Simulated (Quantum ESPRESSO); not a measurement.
**Run report: SiO2, single-point calculation (part 2 of 2)**

The same run, continued: SiO2 (P4₂/mnm, 6 atoms in the cell); Kohn-Sham DFT of a periodic cell, PBEsol, GBRV 1.5 PBEsol, no spin polarisation (Quantum ESPRESSO 7.5); cutoff 612.26 eV, 6×6×10 k-mesh, fermi-dirac of 0.05 eV. The structure derives from a Materials Project entry.

Geometry of the input (Å; fractional positions):
```
4.2332  0.0000  0.0000
0.0000  4.2332  0.0000
0.0000  0.0000  2.6935
Si 0.0000  0.0000  0.0000
Si 0.5000  0.5000  0.5000
O  0.8068  0.1932  0.5000
O  0.3068  0.3068  0.0000
O  0.1932  0.8068  0.5000
O  0.6932  0.6932  0.0000
```

## The program's output, continued
```
   -11.0793 -11.0793  -8.2637  -8.2637   0.7538   0.7538   5.4311   5.4311
     5.5140   5.5140   6.1469   6.1469   7.2662   7.2662   8.8434   8.8434
    17.1426  17.1426  18.6280  18.6280  20.5491  20.5491  23.0779  23.0779

          k = 0.0000-0.5000 0.1572 (  1668 PWs)   bands (ev):

   -10.9671 -10.9671  -8.2284  -8.2284   0.8613   0.8613   4.3695   4.3695
     5.7920   5.7920   6.3704   6.3704   7.0633   7.0633   8.7805   8.7805
    17.5383  17.5383  19.1986  19.1986  20.5798  20.5798  22.4708  22.4708

          k = 0.0000-0.5000 0.3143 (  1660 PWs)   bands (ev):

   -10.6467 -10.6467  -8.1488  -8.1488   1.1570   1.1570   3.0272   3.0272
     5.1659   5.1659   6.6233   6.6233   6.9814   6.9814   8.6075   8.6075
    18.2233  18.2233  20.2849  20.2849  20.6972  20.6972  22.1710  22.1710

          k = 0.0000-0.5000 0.4715 (  1652 PWs)   bands (ev):

   -10.1733 -10.1733  -8.0983  -8.0983   1.4740   1.4740   1.8825   1.8825
     4.2372   4.2372   6.5307   6.5307   7.2366   7.2366   8.4066   8.4066
    18.4803  18.4803  19.7444  19.7444  22.1567  22.1567  22.7566  22.7566

          k = 0.0000-0.5000 0.6287 (  1652 PWs)   bands (ev):

    -9.6718  -9.6718  -8.1522  -8.1522   0.9041   0.9041   1.9161   1.9161
     3.6174   3.6174   6.2302   6.2302   7.5292   7.5292   8.2663   8.2663
    18.3615  18.3615  19.3686  19.3686  22.0279  22.0279  23.5407  23.5407

          k = 0.0000-0.5000-0.7859 (  1676 PWs)   bands (ev):

    -9.4173  -9.4173  -8.2305  -8.2305   0.6228   0.6228   1.9636   1.9636
     3.4828   3.4828   6.0452   6.0452   7.6730   7.6730   8.2043   8.2043
    18.2605  18.2605  19.2655  19.2655  21.7975  21.7975  23.8873  23.8874

          k = 0.1667 0.1667 0.0000 (  1670 PWs)   bands (ev):

   -11.9977  -9.5968  -8.8408  -8.1121  -0.3590   2.7710   3.5243   4.6379
     4.8451   5.8168   6.5186   6.8196   7.4518   8.0943   8.7952   9.5096
    15.6907  16.7736  17.9510  18.5323  21.3959  21.6970  22.3219  22.8507

          k = 0.1667 0.1667 0.1572 (  1668 PWs)   bands (ev):

   -11.8714  -9.5208  -8.7715  -8.0932  -0.2840   2.6851   3.6301   4.4954
     4.7305   5.4218   6.3752   6.4017   6.8600   8.2696   8.7366   9.4841
    16.0646  17.4232  18.4733  19.0706  20.9025  21.7318  22.7988  22.8042

          k = 0.1667 0.1667 0.3143 (  1661 PWs)   bands (ev):

   -11.5040  -9.3223  -8.5818  -8.0640  -0.1140   2.3505   3.7155   3.8988
     4.6279   4.8059   5.6421   5.6869   6.3257   8.2725   8.5365   9.2946
    16.7992  18.8293  19.5863  20.3184  20.3285  22.1283  22.6975  23.0462

          k = 0.1667 0.1667 0.4715 (  1663 PWs)   bands (ev):

   -10.9346  -9.1093  -8.3284  -8.0805  -0.0209   2.0462   2.5424   3.7223
     4.1414   4.6685   4.7292   5.8901   6.2108   8.0168   8.1663   8.8687
    17.3611  19.3226  19.9538  21.2695  21.3591  22.2573  22.8721  23.2017

          k = 0.1667 0.1667 0.6287 (  1662 PWs)   bands (ev):

   -10.2416  -9.1273  -8.1163  -8.1047  -0.0317   1.4443   2.2154   3.0210
     3.4040   4.3715   5.1387   6.3162   6.5543   7.6018   7.6834   8.2568
    17.7366  18.9583  19.8996  21.5931  22.1774  22.2734  22.6860  23.0748

          k = 0.1667 0.1667-0.7859 (  1660 PWs)   bands (ev):

    -9.5885  -9.5405  -8.1091  -8.0140   0.0224   0.9508   2.4352   2.7371
     3.0326   4.2050   5.4202   6.5053   7.1616   7.3120   7.3160   7.7730
    17.9708  18.6827  19.8036  21.7796  21.8369  22.2525  22.8724  23.4675

          k = 0.1667 0.3334 0.0000 (  1669 PWs)   bands (ev):

   -11.6004 -10.2414  -8.7342  -8.1853   0.2222   1.9787   4.0723   5.1433
     5.4343   5.9888   6.1069   6.9330   7.1606   7.3610   8.6139   9.0560
    16.3599  17.1718  18.3040  18.8871  20.9508  21.7854  22.3306  23.1192

          k = 0.1667 0.3334 0.1572 (  1669 PWs)   bands (ev):

   -11.4798 -10.1478  -8.6724  -8.1581   0.3050   1.9706   3.8485   4.8105
     5.1216   5.5744   6.4112   6.6002   6.6954   7.6145   8.5743   9.0904
    16.7003  17.7037  18.7931  19.3998  20.9841  21.7144  21.9202  23.2105

          k = 0.1667 0.3334 0.3143 (  1667 PWs)   bands (ev):

   -11.1318  -9.8893  -8.5081  -8.1040   0.4848   1.7864   3.2940   3.7828
     4.5534   5.2716   5.7531   6.2916   6.7652   7.7813   8.4167   9.0351
    17.2744  18.6517  19.7908  20.5454  20.8609  21.7169  22.0822  22.5645

          k = 0.1667 0.3334 0.4715 (  1662 PWs)   bands (ev):

   -10.6017  -9.5461  -8.3058  -8.0933   0.4304   1.4161   2.4429   3.3405
     3.7251   4.3988   5.7126   6.5807   6.7414   7.8145   8.1341   8.8015
    17.5396  18.6405  20.1074  20.9251  21.6311  22.2183  22.5253  23.0317

          k = 0.1667 0.3334 0.6287 (  1648 PWs)   bands (ev):

    -9.9844  -9.3047  -8.1821  -8.1390   0.0461   0.9554   2.1707   2.8864
     3.0647   4.1493   5.7866   6.7084   7.0187   7.7155   7.8762   8.4434
    17.5878  18.2260  19.8615  20.7388  21.8845  22.3808  22.7189  23.4056

          k = 0.1667 0.3334-0.7859 (  1652 PWs)   bands (ev):

    -9.4881  -9.4296  -8.2132  -8.1075  -0.1264   0.6777   2.1807   2.6322
     2.8737   4.1597   5.8342   6.6494   7.3778   7.5084   7.9010   8.1557
    17.6034  18.0485  19.6877  20.6995  21.6148  22.4634  22.7153  23.8145

          k = 0.1667-0.5000 0.0000 (  1658 PWs)   bands (ev):

   -10.9842 -10.9842  -8.4490  -8.4490   1.0386   1.0386   5.1347   5.1347
     5.5916   5.5916   6.3605   6.3605   7.1579   7.1579   8.6708   8.6708
    17.0319  17.0319  18.8550  18.8550  20.9172  20.9172  23.2918  23.2918

          k = 0.1667-0.5000 0.1572 (  1664 PWs)   bands (ev):

   -10.8743 -10.8743  -8.4039  -8.4039   1.0994   1.0994   4.4004   4.4004
     5.6311   5.6311   6.4216   6.4216   7.0318   7.0318   8.6772   8.6772
    17.4168  17.4168  19.3798  19.3798  20.9334  20.9334  22.6251  22.6251

          k = 0.1667-0.5000 0.3143 (  1660 PWs)   bands (ev):

   -10.5616 -10.5616  -8.2940  -8.2940   1.1860   1.1860   3.3061   3.3061
     4.9323   4.9323   6.5299   6.5299   7.0840   7.0840   8.6052   8.6052
    17.9950  17.9950  20.5596  20.5596  20.8891  20.8891  22.3344  22.3344

          k = 0.1667-0.5000 0.4715 (  1658 PWs)   bands (ev):

   -10.1043 -10.1043  -8.1915  -8.1915   0.9268   0.9268   2.6639   2.6639
     4.0021   4.0021   6.5683   6.5683   7.2943   7.2943   8.4489   8.4489
    17.9950  17.9950  20.3712  20.3712  21.8435  21.8435  23.0584  23.0584

          k = 0.1667-0.5000 0.6287 (  1646 PWs)   bands (ev):

    -9.6309  -9.6309  -8.1791  -8.1791   0.3727   0.3727   2.4288   2.4288
     3.5527   3.5527   6.4408   6.4408   7.5196   7.5196   8.3180   8.3180
    17.7151  17.7151  20.0089  20.0089  22.0710  22.0710  23.1278  23.1278

          k = 0.1667-0.5000-0.7859 (  1644 PWs)   bands (ev):

    -9.3999  -9.3999  -8.2166  -8.2166   0.1285   0.1285   2.2640   2.2640
     3.5502   3.5502   6.3327   6.3327   7.6255   7.6255   8.2696   8.2696
    17.5837  17.5837  19.8608  19.8608  21.9735  21.9735  23.1799  23.1799

          k = 0.3334 0.3334 0.0000 (  1664 PWs)   bands (ev):

   -11.2491 -10.3250  -9.0108  -8.4776   0.8949   2.2306   3.8331   5.4116
     5.4611   6.0380   6.0964   6.7591   7.1661   7.2569   8.1365   8.6635
    16.5299  17.1742  18.7976  19.3441  21.1171  22.2920  22.9501  22.9607

          k = 0.3334 0.3334 0.1572 (  1673 PWs)   bands (ev):

   -11.1349 -10.2319  -8.9371  -8.4326   0.9278   2.0543   3.8947   4.7553
     5.1980   5.7467   6.1054   6.6423   6.6551   7.6886   8.1570   8.7806
    16.8901  17.5869  19.2514  19.8348  21.0566  22.2275  22.4727  23.1318

          k = 0.3334 0.3334 0.3143 (  1665 PWs)   bands (ev):

   -10.8080  -9.9759  -8.7347  -8.3235   0.9055   1.5028   3.7615   3.9013
     4.5070   4.9927   5.4426   6.7249   6.8012   7.8829   8.1900   8.8574
    17.3831  18.1607  20.2630  20.9553  20.9634  22.0037  22.5754  22.8111

          k = 0.3334 0.3334 0.4715 (  1653 PWs)   bands (ev):

   -10.3214  -9.6349  -8.4625  -8.2233   0.4118   0.8551   3.1378   3.2147
     3.5944   4.9540   5.1465   6.8127   7.1614   7.8807   8.1635   8.7510
    17.3563  17.9352  20.7436  21.3149  21.4207  21.7599  23.0546  23.3016

          k = 0.3334 0.3334 0.6287 (  1647 PWs)   bands (ev):

    -9.7861  -9.3652  -8.2205  -8.2083  -0.2539   0.2725   2.4508   2.6281
     3.3003   5.1090   5.3015   6.8329   7.5457   7.7989   8.0456   8.5441
    17.1320  17.4359  20.4653  21.0544  21.4065  21.6724  23.3463  23.7978

          k = 0.3334 0.3334-0.7859 (  1650 PWs)   bands (ev):

    -9.4286  -9.3636  -8.2355  -8.1218  -0.5216   0.0193   2.1560   2.3325
     3.3779   5.0977   5.4868   6.8347   7.6921   7.7527   8.0354   8.3874
    17.0463  17.2132  20.2899  20.9003  21.2278  21.7578  23.1191  23.9150

          k = 0.3334-0.5000 0.0000 (  1660 PWs)   bands (ev):

   -10.7493 -10.7493  -8.8540  -8.8540   1.7061   1.7061   4.5111   4.5111
     5.7884   5.7884   6.8371   6.8371   6.9008   6.9008   8.1977   8.1977
    16.8877  16.8877  19.3189  19.3189  21.7652  21.7652  23.4868  23.7935

          k = 0.3334-0.5000 0.1572 (  1668 PWs)   bands (ev):

   -10.6458 -10.6458  -8.7893  -8.7893   1.6346   1.6346   4.3037   4.3037
     5.5204   5.5204   6.2579   6.2579   7.2505   7.2505   8.3280   8.3280
    17.2530  17.2530  19.7690  19.7690  21.7140  21.7140  22.8912  22.8912

          k = 0.3334-0.5000 0.3143 (  1654 PWs)   bands (ev):

   -10.3547 -10.3547  -8.6170  -8.6170   1.2775   1.2775   3.8288   3.8288
     4.6930   4.6930   6.0270   6.0270   7.5019   7.5019   8.4619   8.4619
    17.7089  17.7089  20.7482  20.7482  21.5736  21.5736  22.7406  22.7406

          k = 0.3334-0.5000 0.4715 (  1650 PWs)   bands (ev):

    -9.9419  -9.9419  -8.4026  -8.4026   0.5429   0.5429   3.1373   3.1373
     4.2075   4.2075   6.1088   6.1088   7.7247   7.7247   8.4522   8.4522
    17.5034  17.5034  21.0809  21.0809  21.4736  21.4736  23.5311  23.5314

          k = 0.3334-0.5000 0.6287 (  1646 PWs)   bands (ev):

    -9.5419  -9.5419  -8.2409  -8.2409  -0.1748  -0.1748   2.3799   2.3799
     4.3072   4.3072   6.2198   6.2198   7.8567   7.8567   8.3934   8.3934
    17.0737  17.0737  20.5924  20.5924  21.5660  21.5660  23.5799  23.5799

          k = 0.3334-0.5000-0.7859 (  1644 PWs)   bands (ev):

    -9.3643  -9.3643  -8.1885  -8.1885  -0.4626  -0.4626   2.0805   2.0805
     4.4069   4.4069   6.2594   6.2594   7.8790   7.8790   8.3807   8.3807
    16.8877  16.8877  20.3980  20.3980  21.5277  21.5277  23.4018  23.4018

          k =-0.5000-0.5000 0.0000 (  1696 PWs)   bands (ev):

   -10.5916 -10.5916  -9.0923  -9.0923   2.1547   2.1547   4.0942   4.0942
     5.9302   5.9302   6.7291   6.7291   7.3201   7.3201   7.7016   7.7016
    16.8453  16.8453  19.5540  19.5540  22.4941  22.4941  23.1131  23.1131

          k =-0.5000-0.5000 0.1572 (  1668 PWs)   bands (ev):

   -10.4932 -10.4932  -9.0165  -9.0165   1.9603   1.9603   4.1169   4.1169
     5.7185   5.7185   5.9483   5.9483   7.7638   7.7638   7.7972   7.7972
    17.2003  17.2003  19.9738  19.9738  22.4745  22.4745  22.6695  22.6695

          k =-0.5000-0.5000 0.3143 (  1652 PWs)   bands (ev):

   -10.2196 -10.2196  -8.8083  -8.8083   1.3400   1.3400   3.9076   3.9076
     5.1229   5.1229   5.4009   5.4009   7.9317   7.9317   8.1516   8.1516
    17.6157  17.6157  20.8094  20.8094  22.1898  22.1898  22.6722  22.6722

          k =-0.5000-0.5000 0.4715 (  1652 PWs)   bands (ev):

    -9.8416  -9.8416  -8.5275  -8.5275   0.4307   0.4307   3.0252   3.0252
     5.1354   5.1354   5.3080   5.3080   8.1506   8.1506   8.2542   8.2542
    17.3557  17.3557  20.9790  20.9790  21.7106  21.7106  23.6200  23.6201

          k =-0.5000-0.5000 0.6287 (  1640 PWs)   bands (ev):

    -9.4928  -9.4928  -8.2768  -8.2768  -0.3686  -0.3686   2.2216   2.2216
     5.3673   5.3673   5.3995   5.3995   8.2037   8.2037   8.3383   8.3383
    16.8685  16.8685  20.5913  20.5913  21.4483  21.4483  24.5974  24.5978

          k =-0.5000-0.5000-0.7859 (  1640 PWs)   bands (ev):

    -9.3462  -9.3462  -8.1743  -8.1743  -0.6859  -0.6859   1.9173   1.9173
     5.4106   5.4106   5.5306   5.5306   8.1538   8.1538   8.4128   8.4128
    16.6555  16.6555  20.4357  20.4357  21.3186  21.3186  23.5939  24.9650

     the Fermi energy is    11.1251 ev

!    total energy              =    -148.67055727 Ry
     estimated scf accuracy    <          1.8E-10 Ry
     smearing contrib. (-TS)   =      -0.00000000 Ry
     internal energy E=F+TS    =    -148.67055727 Ry

     The total energy is F=E-TS. E is the sum of the following terms:
     one-electron contribution =     -16.38844906 Ry
     hartree contribution      =      32.26583753 Ry
     xc contribution           =     -38.30077323 Ry
     ewald contribution        =    -126.24717250 Ry

     convergence has been achieved in  10 iterations

     Forces acting on atoms (cartesian axes, Ry/au):

     atom    1 type  1   force =     0.00000000    0.00000000   -0.00000000
     atom    2 type  1   force =     0.00000000    0.00000000    0.00000000
     atom    3 type  2   force =     0.00075867   -0.00075867   -0.00000000
     atom    4 type  2   force =     0.00075867    0.00075867   -0.00000000
     atom    5 type  2   force =    -0.00075867    0.00075867   -0.00000000
     atom    6 type  2   force =    -0.00075867   -0.00075867   -0.00000000

     Total force =     0.002146     Total SCF correction =     0.000009

     Computing stress (Cartesian axis) and pressure

          total   stress  (Ry/bohr**3)                   (kbar)     P=      -63.90
  -0.00041804   0.00000000   0.00000000          -61.50        0.00        0.00
   0.00000000  -0.00041804   0.00000000            0.00      -61.50        0.00
   0.00000000   0.00000000  -0.00046707            0.00        0.00      -68.71

=------------------------------------------------------------------------------=
   JOB DONE.
=------------------------------------------------------------------------------=
```

## File pp_density.out
```
This program is part of the open-source Quantum ESPRESSO suite
     for quantum simulation of materials; please cite
         "P. Giannozzi et al., J. Phys.:Condens. Matter 21 395502 (2009);
         "P. Giannozzi et al., J. Phys.:Condens. Matter 29 465901 (2017);
         "P. Giannozzi et al., J. Chem. Phys. 152 154105 (2020);
          URL
     in publications or presentations arising from this work. More details at

     ./tmp/pwscf.save/

     IMPORTANT: XC functional enforced from input :
     Exchange-correlation= PBESOL
                           (   1   4  10   8   0   0   0)
     Any further DFT definition will be discarded
     Please, verify this is what you really want

     G-vector sticks info
     --------------------
     sticks:   dense  smooth     PW     G-vecs:    dense   smooth      PW
     Sum        1829     917    293                37555    13305    2377

     Using Slab Decomposition

     Check: negative core charge=   -0.000001

     Calling punch_plot, plot_num =   0
     Writing data to file  density.dat
     Reading data from file  density.dat

     Writing data to be plotted to file density.cube
     Plot Type: 3D                     Output format: Gaussian cube

=------------------------------------------------------------------------------=
   JOB DONE.
=------------------------------------------------------------------------------=
```

## File pp_potential.out
```
This program is part of the open-source Quantum ESPRESSO suite
     for quantum simulation of materials; please cite
         "P. Giannozzi et al., J. Phys.:Condens. Matter 21 395502 (2009);
         "P. Giannozzi et al., J. Phys.:Condens. Matter 29 465901 (2017);
         "P. Giannozzi et al., J. Chem. Phys. 152 154105 (2020);
          URL
     in publications or presentations arising from this work. More details at

     ./tmp/pwscf.save/

     IMPORTANT: XC functional enforced from input :
     Exchange-correlation= PBESOL
                           (   1   4  10   8   0   0   0)
     Any further DFT definition will be discarded
     Please, verify this is what you really want

     G-vector sticks info
     --------------------
     sticks:   dense  smooth     PW     G-vecs:    dense   smooth      PW
     Sum        1829     917    293                37555    13305    2377

     Using Slab Decomposition

     Check: negative core charge=   -0.000001

     Calling punch_plot, plot_num =  11
     Writing data to file  potential.dat
     Reading data from file  potential.dat

     Writing data to be plotted to file potential.cube
     Plot Type: 3D                     Output format: Gaussian cube

=------------------------------------------------------------------------------=
   JOB DONE.
=------------------------------------------------------------------------------=
```

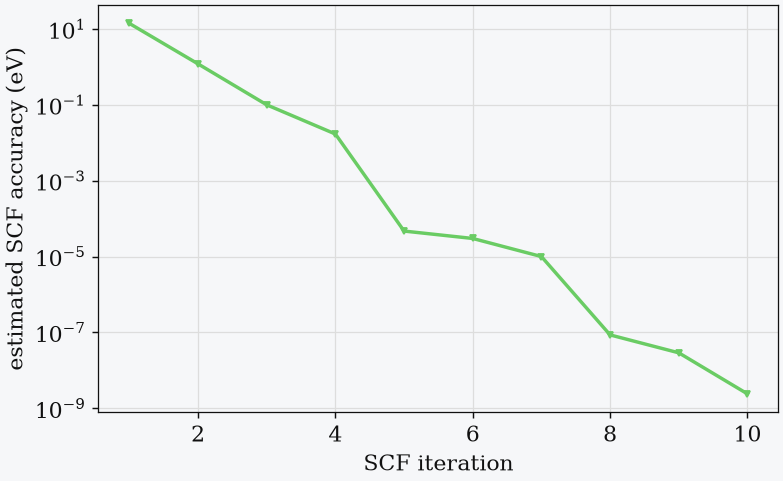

Convergence of the self-consistent field: estimated SCF accuracy against the iteration. The field takes 10 iterations in all.

## Results in brief

- outcome: converged
- space group (tolerance 0.01 Å): P4₂/mnm (136)
- electrons treated: 32
- free energy: −2022.7660 eV
- Fermi energy: 11.125 eV
- gap on the k-point mesh: 5.02 eV
- pressure: −6.39 GPa
- largest force (length of the vector): 0.028 eV/Å
- wall time: 24 s (CPU time 45 s)
- peak memory: 0.32 GiB

The cell is under a tension of 6.4 GPa at this level, so it is not at its volume of zero pressure.

Hardware used: 2 MPI ranks of Arm Neoverse V2. The host was shared with other jobs.
